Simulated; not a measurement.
# CrN: single-point calculation

System: CrN (Fm-3m, 2 atoms in the cell).
Method: DFT PBEsol+U, scalar-relativistic, plane waves, PAW, Ueff = 3 eV on Cr atom 1 d, spin-polarised.

The structure derives from an entry of the Crystallography Open Database. It belongs to a series of runs on one base structure; here: natural orbitals of the symmetric run, filled by rank. Figures and captions count atoms from 1; the log counts them from 0 in places.

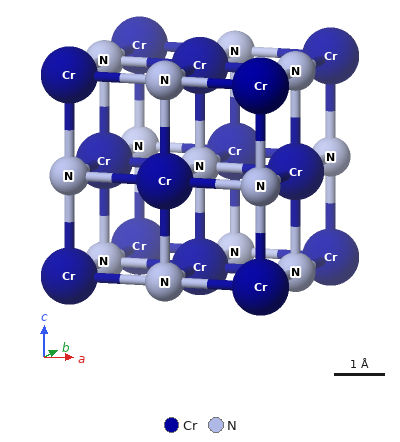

*The input geometry (ball-and-stick view of the cell 4 times as large as that of the calculation, set on its symmetry axes, seen slightly off an axis).*

Near neighbours in the crystal (not all of them lie inside the picture): Cr has 6 N at 2.07 Å; N has 6 Cr at 2.07 Å.

### Summary

- outcome: converged
- space group (tolerance 0.01 Å): Fm-3m (225)
- electrons treated: 19
- free energy: −3726.5013 eV
- Fermi energy: 16.603 eV
- gap on the k-point mesh: none (metallic)
- net moment of the cell: 2.98 μB
- integrated absolute moment: 3.16 μB
- pressure: 8.58 GPa
- largest force (length of the vector): under 0.001 eV/Å
- hardware: 2 threads of Arm Neoverse V1, 24 GiB of memory available, shared host
- wall time: 2.7 s (CPU time 4.5 s)
- peak memory: 0.28 GiB

### Notes

The cell is under a pressure of 8.6 GPa at this level, so it is not at its equilibrium volume.

### Input
```yaml
crystal:
  lattice:
    - [0.0, 2.07200177, 2.07200177]
    - [2.07200177, 0.0, 2.07200177]
    - [2.07200177, 2.07200177, 0.0]
  atoms:
    - { symbol: Cr, position: [0.0, 0.0, 0.0], spin: 3.0 }
    - { symbol: "N", position: [0.5, 0.5, 0.5] }
basis:
  ecutwfc: 420
  ecutrho_ratio: 4
kpoints:
  mp_grid: { grid: [8, 8, 8] }
hamiltonian:
  xc: pbesol
  hubbard:
    sites:
      - { site: 0, l: d, u_eff: 3.0, starting_ns: [{ spin: up, occupation_matrix: s0up }, { spin: down, occupation_matrix: s0down }] }
    occupation_matrices:
      s0up:
        matrix:
          - [0.02, 0.0, 0.0, 0.0, 0.0]
          - [0.0, 0.97, 0.0, 0.0, 0.0]
          - [0.0, 0.0, 0.97, 0.0, 0.0]
          - [0.0, 0.0, 0.0, 0.02, 0.0]
          - [0.0, 0.0, 0.0, 0.0, 0.97]
      s0down:
        matrix:
          - [0.02, 0.0, 0.0, 0.0, 0.0]
          - [0.0, 0.02, 0.0, 0.0, 0.0]
          - [0.0, 0.0, 0.02, 0.0, 0.0]
          - [0.0, 0.0, 0.0, 0.02, 0.0]
          - [0.0, 0.0, 0.0, 0.0, 0.02]
    ns_hold: { iters: 10 }
scf:
  occupations: { method: gaussian, width: 0.05 }
  lower_state_search: "off"
  max_iter: 150
output:
  forces: true
  stress: true
  eigenvalues: true
  populations: true
  hubbard: { sites: [{ site: 0, l: d }] }
  write_density: true
  write_potential: true
  elf: true
  volumetric_format: npy
magnetization:
  spin_polarized: true
```

Launch command:
```bash
dft run input.yaml --threads 2 --pin off --max-ram 3072MiB --backend cpu --events-out ev --progress --plain --runs-dir out
```

### Log
```
Cr: projections on atomic orbitals take those of the free atom [Ne] 3s2 3p6 3d5 4s1, of charge +0.00 (hamiltonian.pseudopotentials.projection_atoms); the dataset's partial waves leave at most 7.0e-7 of an orbital's norm unspanned inside its sphere
N: projections on atomic orbitals take those of the free atom [He] 2s2 2p3, of charge +0.00 (hamiltonian.pseudopotentials.projection_atoms); the dataset's partial waves leave at most 9.3e-9 of an orbital's norm unspanned inside its sphere
Engine: dft, aarch64-unknown-linux-gnu
Pseudopotentials: kind: paw
Pseudopotential: Cr, paw, valence charge 14, recommended cutoff 420 eV (normal), Cr.paw
Pseudopotential: N, paw, valence charge 5, recommended cutoff 420 eV (normal), N.paw
Functional definition: PBEsol
  exchange = pbesol_x
  correlation = pbesol_c
Crystal: 2 atoms, lattice volume = 17.791 Å³
Basis set: ecut = 420 eV, 331 PW (Γ), exchange–correlation on 40×40×40 points (8 copies of the dense FFT grid, shifted against one another)
Bands: 15, of which v1, the nominal top of the filled ones, is band 10 counted from 1 (9 counted from 0)
Symmetry: 48 space group operations
Space group: Fm-3m (ITA 225), of the structure as read, at distance tolerance 2.6e-5 Å
Magnetic group: BNS 225.116 (UNI 1618), of the structure as read, at distance tolerance 2.6e-5 Å
k-points: 29 of 512
Non-local potential: Cr, projectors of the file, l = 0: 3, l = 1: 2, l = 2: 3, l = 3: 1
Non-local potential: N, projectors of the file, l = 0: 2, l = 1: 2, l = 2: 1
PAW form: soft (Blöchl's): semilocal exchange-correlation on the pseudo side does not see the compensation charge
PAW frozen core: Cr, regenerated for the run's functional, and the local potential with it (the file was generated under x = pbe(κ = 0.804, μ = 0.2195149727645171), c = pbe(β = 0.06672455060314922))
PAW frozen core: N, regenerated for the run's functional, and the local potential with it (the file was generated under x = pbe(κ = 0.804, μ = 0.2195149727645171), c = pbe(β = 0.06672455060314922))
PAW one-centre angular grid: Cr, 590 points (default); XC on 64 Gauss nodes
PAW one-centre angular grid: N, 110 points (default); XC on 64 Gauss nodes
Initial density: superposition of atomic densities (chi_scale 0.1, normalization cell, long waves kept (reshape's long-wave potential 0.00 eV rms))
Starting moments: Σ|m| = 3 μB on 1 of 2 sites
Initial wavefunctions: pseudopotential atomic-orbital guess
Functional: x = pbesol(κ = 0.804, μ = 0.12345679012345678), c = pbesol(β = 0.046)
SCF iter   1: F=—  HF=-3726.988861 eV  |F-HF|=—  |Δ(HF+E_count)|=         —  Δρ=1.36e-1 (↑1.36e-1 ↓7.86e-2)  dr2=7.17e0  dr2_m=4.52e-1  M=2.965 μB ∫|m|=2.965 μB  β_m=0.30  ethr=3.10e-3  ⟨swp⟩=3.5  Hψ=3668  notcnv=0
preconditioner: auto → none  [insulator: Δε(μ)=0.133 eV  Ē_g=13.064 eV  σ=0.050 eV  W_gap=0.79  n_scr=8 (ndim 8)  ℏωp=29.2 eV  f_vac=0.000  D(μ)=0.38/eV (n_scr^D=0)  ε∞_Penn≈6.0]
SCF iter   2: F=—  HF=-3725.786902 eV  |F-HF|=—  |Δ(HF+E_count)|=    1.20e0  Δρ=5.23e-2 (↑5.23e-2 ↓4.45e-2)  dr2=7.50e-1  dr2_m=9.61e-2  M=2.965 μB ∫|m|=3.000 μB  β_m=1.00  ethr=3.10e-3  ⟨swp⟩=2.7  Hψ=2184  notcnv=0  defer=47
SCF iter   3: F=—  HF=-3725.835542 eV  |F-HF|=—  |Δ(HF+E_count)|=   4.86e-2  Δρ=2.31e-2 (↑2.31e-2 ↓1.62e-2)  dr2=1.23e-1  dr2_m=6.31e-3  M=2.966 μB ∫|m|=2.973 μB  β_m=0.30  ethr=3.10e-3  ⟨swp⟩=2.8  Hψ=1648  notcnv=0  defer=47
SCF iter   4: F=—  HF=-3725.895641 eV  |F-HF|=—  |Δ(HF+E_count)|=   6.01e-2  Δρ=2.14e-2 (↑2.14e-2 ↓1.65e-2)  dr2=2.72e-1  dr2_m=2.58e-3  M=2.965 μB ∫|m|=2.999 μB  β_m=1.00  ethr=6.47e-4  ⟨swp⟩=2.5  Hψ=1458  notcnv=0  defer=47
SCF iter   5: F=—  HF=-3725.868600 eV  |F-HF|=—  |Δ(HF+E_count)|=   2.70e-2  Δρ=3.18e-3 (↑3.18e-3 ↓2.06e-3)  dr2=3.18e-4  dr2_m=9.88e-4  M=2.968 μB ∫|m|=2.978 μB  β_m=0.30  ethr=6.47e-4  ⟨swp⟩=2.4  Hψ=1442  notcnv=0  defer=47
SCF iter   6: F=—  HF=-3725.878777 eV  |F-HF|=—  |Δ(HF+E_count)|=   1.02e-2  Δρ=3.11e-3 (↑1.14e-3 ↓3.11e-3)  dr2=1.87e-3  dr2_m=5.26e-4  M=2.967 μB ∫|m|=2.975 μB  β_m=0.30  ethr=1.67e-6  ⟨swp⟩=2.1  Hψ=1450  notcnv=0  defer=47
Mixer restart at iter 6: flushing history
spin-set hold released at iteration 6 (site moments contracting): the magnetisation degrees of freedom join the quasi-Newton model from the next iteration; the mixer history was flushed
SCF iter   7: F=—  HF=-3725.883630 eV  |F-HF|=—  |Δ(HF+E_count)|=   4.85e-3  Δρ=2.75e-3 (↑2.75e-3 ↓1.24e-3)  dr2=5.93e-4  dr2_m=5.63e-4  M=2.973 μB ∫|m|=2.977 μB  β_m=0.51  ethr=1.67e-6  ⟨swp⟩=2.0  Hψ=1518  notcnv=0  defer=47
SCF iter   8: F=—  HF=-3725.888793 eV  |F-HF|=—  |Δ(HF+E_count)|=   5.16e-3  Δρ=3.19e-3 (↑1.75e-3 ↓3.19e-3)  dr2=4.35e-3  dr2_m=1.07e-4  M=2.971 μB ∫|m|=2.973 μB  β_m=0.50  ethr=1.67e-6  ⟨swp⟩=2.1  Hψ=1634  notcnv=0  defer=47
SCF iter   9: F=—  HF=-3725.889157 eV  |F-HF|=—  |Δ(HF+E_count)|=   3.64e-4  Δρ=6.87e-4 (↑6.87e-4 ↓4.42e-4)  dr2=1.88e-5  dr2_m=5.09e-5  M=2.978 μB ∫|m|=2.979 μB  β_m=0.75  ethr=1.67e-6  ⟨swp⟩=2.0  Hψ=1527  notcnv=0  defer=47
SCF iter  10: F=—  HF=-3725.889179 eV  |F-HF|=—  |Δ(HF+E_count)|=   2.18e-5  Δρ=1.58e-4 (↑1.13e-4 ↓1.58e-4)  dr2=1.02e-6  dr2_m=2.82e-6  M=2.979 μB ∫|m|=2.979 μB  β_m=0.83  ethr=9.91e-8  ⟨swp⟩=2.0  Hψ=1268  notcnv=0  defer=47
SCF iter  11: F=—  HF=-3725.889180 eV  |F-HF|=—  |Δ(HF+E_count)|=   1.44e-6  Δρ=3.68e-5 (↑3.68e-5 ↓3.06e-5)  dr2=4.11e-7  dr2_m=3.56e-8  M=2.979 μB ∫|m|=2.979 μB  β_m=0.83  ethr=5.34e-9  ⟨swp⟩=2.0  Hψ=1365  notcnv=0  defer=47
Mixer restart at iter 11: flushing history
SCF iter  12: F=—  HF=-3725.889871 eV  |F-HF|=—  |Δ(HF+E_count)|=         —  Δρ=4.58e-5 (↑4.58e-5 ↓3.70e-5)  dr2=7.86e-7  dr2_m=4.53e-8  M=2.979 μB ∫|m|=2.979 μB  β_m=0.83  ethr=2.16e-9  ⟨swp⟩=1.0  Hψ=823  notcnv=0  defer=47
SCF iter  13: F=—  HF=-3726.486838 eV  |F-HF|=—  |Δ(HF+E_count)|=   5.97e-1  Δρ=2.30e-2 (↑2.30e-2 ↓1.02e-2)  dr2=2.03e-1  dr2_m=6.96e-3  M=2.965 μB ∫|m|=3.029 μB  β_m=0.07  ethr=2.16e-9  ⟨swp⟩=4.4  Hψ=2081  notcnv=0  defer=47
SCF iter  14: F=—  HF=-3726.475226 eV  |F-HF|=—  |Δ(HF+E_count)|=   1.16e-2  Δρ=1.72e-2 (↑1.72e-2 ↓6.15e-3)  dr2=1.01e-1  dr2_m=5.18e-3  M=2.965 μB ∫|m|=3.029 μB  β_m=0.15  ethr=2.16e-9  ⟨swp⟩=3.4  Hψ=2631  notcnv=0  defer=47
SCF iter  15: F=—  HF=-3726.463854 eV  |F-HF|=—  |Δ(HF+E_count)|=   1.14e-2  Δρ=6.79e-3 (↑6.79e-3 ↓1.36e-3)  dr2=7.65e-3  dr2_m=2.04e-3  M=2.969 μB ∫|m|=3.030 μB  β_m=0.30  ethr=2.16e-9  ⟨swp⟩=4.0  Hψ=2532  notcnv=0  defer=47
SCF iter  16: F=—  HF=-3726.485367 eV  |F-HF|=—  |Δ(HF+E_count)|=   2.15e-2  Δρ=4.23e-3 (↑4.23e-3 ↓2.18e-3)  dr2=8.60e-4  dr2_m=1.50e-3  M=2.976 μB ∫|m|=3.064 μB  β_m=0.53  ethr=2.16e-9  ⟨swp⟩=4.0  Hψ=2338  notcnv=0  defer=47
SCF iter  17: F=—  HF=-3726.500554 eV  |F-HF|=—  |Δ(HF+E_count)|=   1.52e-2  Δρ=1.69e-3 (↑1.50e-3 ↓1.69e-3)  dr2=2.27e-4  dr2_m=3.40e-4  M=2.982 μB ∫|m|=3.122 μB  β_m=0.73  ethr=2.16e-9  ⟨swp⟩=3.7  Hψ=2256  notcnv=0  defer=47
SCF iter  18: F=—  HF=-3726.501363 eV  |F-HF|=—  |Δ(HF+E_count)|=   8.08e-4  Δρ=6.86e-4 (↑6.86e-4 ↓2.35e-4)  dr2=7.45e-5  dr2_m=1.55e-5  M=2.984 μB ∫|m|=3.153 μB  β_m=0.66  ethr=2.16e-9  ⟨swp⟩=3.2  Hψ=2244  notcnv=0  defer=47
SCF iter  19: F=—  HF=-3726.501338 eV  |F-HF|=—  |Δ(HF+E_count)|=   2.49e-5  Δρ=2.48e-4 (↑2.48e-4 ↓2.00e-4)  dr2=2.56e-6  dr2_m=7.56e-6  M=2.984 μB ∫|m|=3.153 μB  β_m=0.82  ethr=2.16e-9  ⟨swp⟩=3.0  Hψ=1665  notcnv=0  defer=47
SCF iter  20: F=—  HF=-3726.501344 eV  |F-HF|=—  |Δ(HF+E_count)|=   5.79e-6  Δρ=2.66e-5 (↑2.66e-5 ↓1.99e-5)  dr2=9.77e-8  dr2_m=5.14e-8  M=2.984 μB ∫|m|=3.156 μB  β_m=0.86  ethr=5.26e-10  ⟨swp⟩=7.5  Hψ=5345  notcnv=0
iter 21 met the thresholds in force, and the SCF goes on: an eigenvalue changes by 0.69 meV, over its tolerance of 0.50 meV (output.eigenvalues, Limitations)
SCF iter  21: F=-3726.501344 eV  HF=-3726.501344 eV  |F-HF|=1.06e-8  |Δ(HF+E_count)|=   4.63e-8  Δρ=1.29e-5 (↑1.29e-5 ↓3.50e-6)  dr2=2.50e-8  dr2_m=7.61e-9  M=2.984 μB ∫|m|=3.156 μB  β_m=0.93  ethr=5.14e-10  ⟨swp⟩=6.4  Hψ=3827  notcnv=0
SCF iter  22: F=-3726.501344 eV  HF=-3726.501344 eV  |F-HF|=6.23e-11  |Δ(HF+E_count)|=   1.06e-8  Δρ=1.12e-6 (↑1.12e-6 ↓2.76e-7)  dr2=1.50e-10  dr2_m=6.09e-11  M=2.984 μB ∫|m|=3.156 μB  ethr=1.31e-10  ⟨swp⟩=4.0  Hψ=3764  notcnv=0
SCF 1 converged in 22 iterations: F = -3726.501344 eV  dr2 = 1.50e-10
  greatest PAW one-centre occupation: 1.000 electrons in one spin orbital (limit 2), on the Cr atom at site 0 (counted from 0), in its partial waves of l = 0
SCF converged after 22 iterations
an eigenvalue changed by more than its tolerance at an iteration that met the thresholds in force, so the SCF went on 1 time: the last check found none over its tolerance
Magnetization: 2.9837 μB (10.9918 up, 8.0082 down)
Absolute magnetization: 3.1560 μB (∫|ρ↑−ρ↓|, with the PAW one-centre terms)
Spin contamination: 0.0548 ħ² per cell (⟨S²⟩ above its minimum at these occupations)
Per-site moments (μB) at R_I (Å): [(2.553317917560986, 0.854700730125), (-0.07962849473356666, 0.854700730125)]
Free energy (F): -3726.501344 eV
Harris-Foulkes:  -3726.501344 eV  (|F-HF|=6.23e-11)
Internal energy: -3726.500394 eV  (E = F + TS)
E sigma→0 (E₀):  -3726.500869 eV
Entropy (-TS):   -0.000949 eV (-0.475 meV/atom)
Fermi energy:    16.602914 eV
--- Per-component energies (eV) ---
  E_band       = -144.758123
  E_kinetic    = 473.610790
  E_local      = -1401.353343  (includes V_loc(G=0)·N_el)
  E_nonlocal   = 129.134007
  E_hartree    = 585.056550
  E_xc         = -197.949973
  E_vxc        = -253.354655  (∫ρ·V_xc dr)
  E_hubbard    = 1.778009  (on-site DFT+U / exact-exchange correction)
  E_vhub       = -3.382800  (the Hubbard potential's part of the band-sum identity)
  E_paw        = -1291.465539  (= ΣΔE_a)
  E_vpaw       = -259.526125  (= ΣTr[D̂ρ^β])
  E_aug_tail   = 0.000394  (compensation charges beyond the density's cutoff)
  E_ewald      = -2025.499386
  E_core_change = 0.188098  (= ΣΔE_core)
  E_smearing   = -0.000949  (= −TS)
  E_closure    = -0.000000  (closes the sum)
  Σ components = -3726.501344   (vs F -3726.501344, Δ=0.00e0)
--- Specified on-site occupations, and those of the state reported ---
  electrons in the specified blocks: 3.0500 specified, 4.6259 found
  site 0 (l=d) ↑: largest change of an orbital's occupation 0.4137; electrons 2.9500 specified, 3.8196 found; spectral distance 0.5856
  site 0 (l=d) ↓: largest change of an orbital's occupation 0.2348; electrons 0.1000 specified, 0.8062 found; spectral distance 0.3591
--- Forces (eV/Å), atoms counted from 1 ---
  atom   1  Cr    -0.00000000     0.00000000    -0.00000000
  atom   2  N      0.00000000     0.00000000     0.00000000
  max |Σ_I F_I| component: 9.20e-30 eV/Å
--- Stress (GPa, compression-positive) ---
        8.579937      -0.000000      -0.000000
        0.000000       8.579937       0.000000
       -0.000000      -0.000000       8.579937
  P = ⅓ Tr σ = 8.5799 GPa (85.799 kbar)
--- Band table (eV; the first three rows and the last of 58) ---
  k-point 0 ↑: bands = ["-56.0109", "-27.3656", "-27.3656", "-27.3656", "-0.2285", "13.0274", "13.0274", "13.0274", "15.8114", "15.8114", "15.8114", "15.9398", "15.9398", "22.8257", "31.5490"]
  k-point 1 ↑: bands = ["-56.0062", "-27.4054", "-27.3699", "-27.3699", "0.0756", "12.3509", "12.9776", "12.9776", "14.4688", "14.4688", "15.5712", "17.7089", "17.7089", "23.6414", "30.8472"]
  k-point 2 ↑: bands = ["-55.9983", "-27.4999", "-27.3803", "-27.3803", "0.8987", "10.5985", "12.3102", "12.3102", "14.3143", "14.3143", "15.6074", "19.4989", "19.4989", "24.6718", "29.6955"]
  k-point 28 ↓: bands = ["-52.9132", "-24.5459", "-24.5459", "-24.4715", "2.5484", "11.9408", "11.9408", "12.3293", "19.8061", "19.8061", "20.5730", "21.1167", "21.2382", "30.0164", "30.0164"]
Occupation matrices written to [file]
--- Löwdin populations: 2 sites ---
  site symbol       q [e]    m [muB]
     0     Cr     13.0366     3.0595
     1      N      5.8825    -0.0921
  spilling = 0.004261 (of n_electrons = 19.000000)
--- Occupation matrices: 1 shell (run DFT+U table (all-electron-ortho-atomic); ε = 8.92e-4) ---
  Cr0 d_3D: site group Oh (m-3m)
  Cr0 d_3D up     Tr n = 3.8196  λ = 0.434 0.434 0.984 0.984 0.984  [2× z2 0.50 (Eg 1.00) Eg(1.00) | 3× xz 0.33 (T2g 1.00) T2g(1.00)]
  Cr0 d_3D dn     Tr n = 0.8062  λ = 0.099 0.099 0.099 0.255 0.255  [3× xz 0.33 (T2g 1.00) T2g(1.00) | 2× z2 0.50 (Eg 1.00) Eg(1.00)]
  specified occupation → Cr0 d_3D up: matrix, ‖Δ‖_F = 0.5856, Tr Δ = -0.8696, displaced = 0.4348, d_λ = 0.5856; orbital distance = 0.0000
  specified occupation → Cr0 d_3D dn: matrix, ‖Δ‖_F = 0.3591, Tr Δ = -0.7062, displaced = 0.3531, d_λ = 0.3591; orbital distance = 0.0000
  Tr n, λ and their labels are of the run-group-symmetrised matrices; stabiliser: 48 of 96 elements of G0×{1,Θ} (closed), max defect 1.9e-15 at τ = 1.9e-4
```

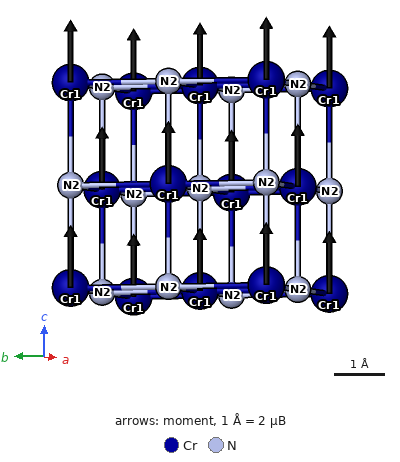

*Magnetic moments of the sites as black arrows (ball-and-stick view of the cell 4 times as large as that of the calculation, set on its symmetry axes, seen at an oblique angle; atoms are numbered from 1 in the order of the input); small moments hardly show. The run is collinear, so the axis drawn is arbitrary.*

Site moments: Cr1 (2.55 μB); N2 (−0.08 μB). They are counted near the atoms and needn't add up to the moment of the cell.

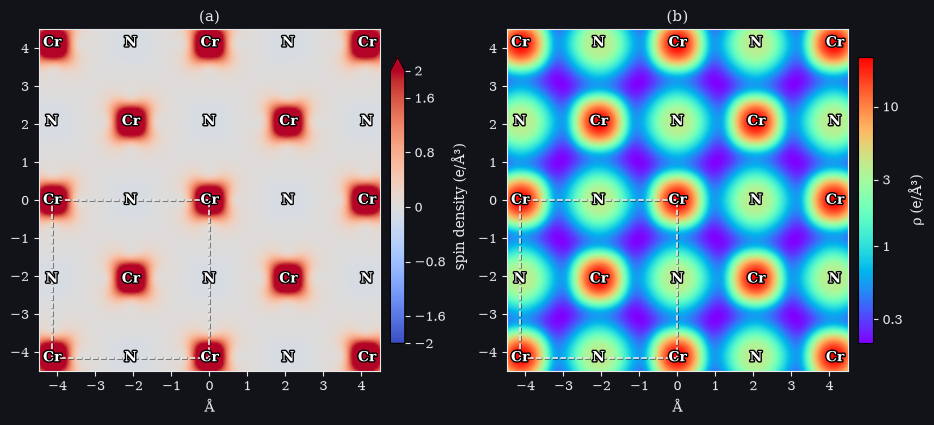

*(a) spin density (up minus down); (b) valence pseudo-density on the (100) plane of the conventional cell.*

The plane passes through Cr and N nuclei. Cr–N (2.07 Å): the density is about 0.55 e/Å³ at the midpoint. Away from the nuclei the density in this plane falls to 0.2 e/Å³ at its lowest. The cell of the calculation (2 atoms) carries 3.0 μB net. Core electrons are frozen (PAW), so the fields are smoothed inside the atomic spheres.

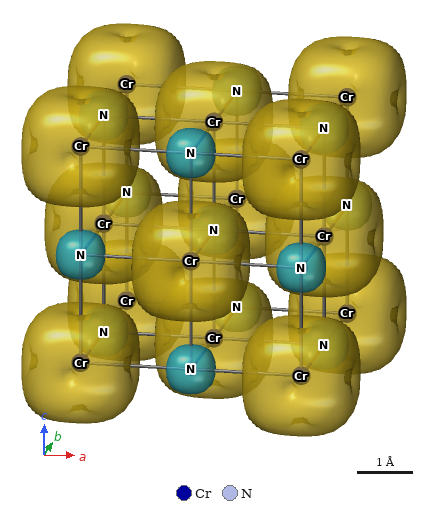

*Isosurfaces of the spin density at +0.06 (yellow) and −0.06 e/Å³ (cyan), seen at an oblique angle. Sticks mark near contacts. The outline is the cell set on symmetry axes.*

The cell of the calculation (2 atoms) carries 3.0 μB net.
